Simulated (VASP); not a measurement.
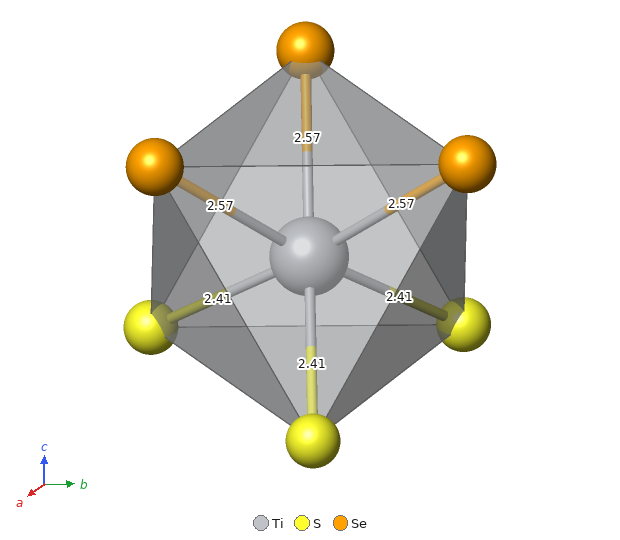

Coordination of Ti in TiSeS (P3m1); bond lengths in Å. Shape measures S are computed against regular polyhedra or, for capped shapes, the nearer of the equal-edge and equal-bond forms. Origin: a cell listed in the Materials Project, as set up for an electronic-structure calculation.

Q: Name the coordination polyhedron and say how regular it is.

A: TiS3Se3: an essentially ideal octahedron (coordination number 6, S = 0.05; next best trigonal prism, S = 16.4).

Time and hardware: the PBE single point behind this (3 atoms in its input) needed 85 s (wall time) on one MPI rank of Intel Xeon Platinum 8488C (Sapphire Rapids). The host was shared with other jobs, which can slow a run.
